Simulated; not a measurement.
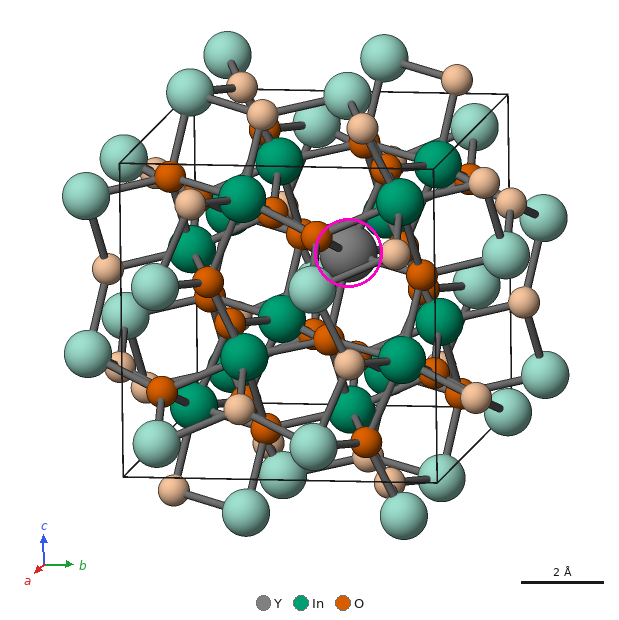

Shown here is a ball-and-stick view of the crystal, taken slightly off an axis. One simulation cell is framed, with atoms on its boundary repeated. Periodic images bonded to atoms of the box are shown as well, in fainter colours.

Cell dimensions are a = 8.000 Å, b = 8.000 Å, c = 8.000 Å, α = 87.11°, β = 87.11°, γ = 87.11°.

Connected in the drawing: In–O up to 2.67 Å, O–Y up to 3.33 Å (cut-off distances).

The composition is YIn15O24.

> Lattice type?

Rhombohedral (trigonal R) lattice; the crystal system is trigonal.

> Describe the circled atom and its bonds.

It is the only yttrium atom in the cell, bonded to six O at about 2.2 to 2.3 Å.

> How is In coordinated?

Six O at about 2.1 to 2.3 Å. Not all metal-metal contacts are counted.

> Does the bonding give isolated units, chains, sheets or a framework?

The bonds build a three-dimensional framework.

> State the coordination numbers.

Coordination numbers from the bonds drawn: O 4. Not all metal-metal contacts are counted.

It goes back to a structure listed in the Materials Project, repeated into a supercell with a point defect put in. The atoms were relaxed in a fixed cell with DFT PBEsol, scalar-relativistic, plane waves, PAW.

Time and hardware: the PBEsol relaxation behind this (40 atoms in its input) took 25 s of wall time on 8 threads of Arm Neoverse V2, with a peak memory of 1.4 GiB. Launch command: `dft run input.yaml --threads 8 --pin off --max-ram 16384MiB --backend cpu --events-out ev --progress --plain --runs-dir out`. The host was shared, and the program was a development build.
